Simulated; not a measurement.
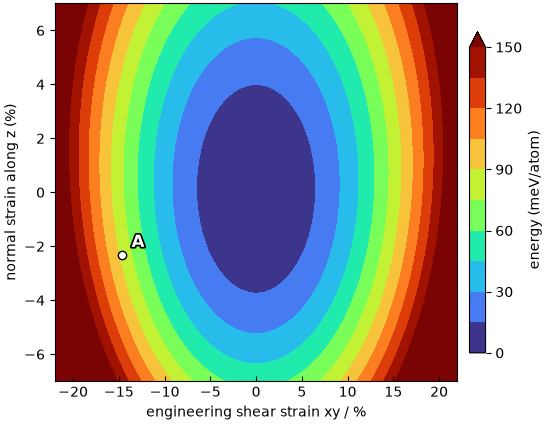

In₂O₃ (R-3c, No. 167; 10 atoms in the cell). 
- The energy is mapped over two homogeneous strains (x along [1 0 0], y along [1 2 0], z along [0 0 1] of the conventional cell).
- Coordinates scanned: (1) engineering shear strain xy; (2) normal strain along z.
- Nothing is relaxed (fractional coordinates fixed).
- The scan uses a 7 × 7 grid; 28 points were computed and 21 follow by symmetry.
- Points are written as (first, second).
- Energies: meV/atom, counted from the lowest grid point.
- Computed with DFT PBEsol, scalar-relativistic, plane waves, PAW. Settings: cutoff 520 eV, k-mesh 6×6×6, gaussian smearing 0.05 eV, no spin polarisation.

The picture shows filled contours, one colour for all values above the top of the scale, the point A. Between grid points the surface is interpolated.

**Is A at rest? If not, where is it pushed?**

A, at (−14.7 %, −2.33 %), is not a stationary point. The computed force is 11 meV/atom for each 1 % towards larger values of engineering shear strain xy and 6.6 meV/atom for each 1 % towards larger values of normal strain along z.

Time and hardware: the run behind this (10 atoms in its input) took 8.2 min on 2 threads of Intel Xeon Platinum 8375C (Ice Lake). Command: `dft run input.yaml --threads 2 --pin off --max-ram 4096MiB --backend cpu --events-out ev --progress --plain --runs-dir out`. The host was shared, and the program was a development build.
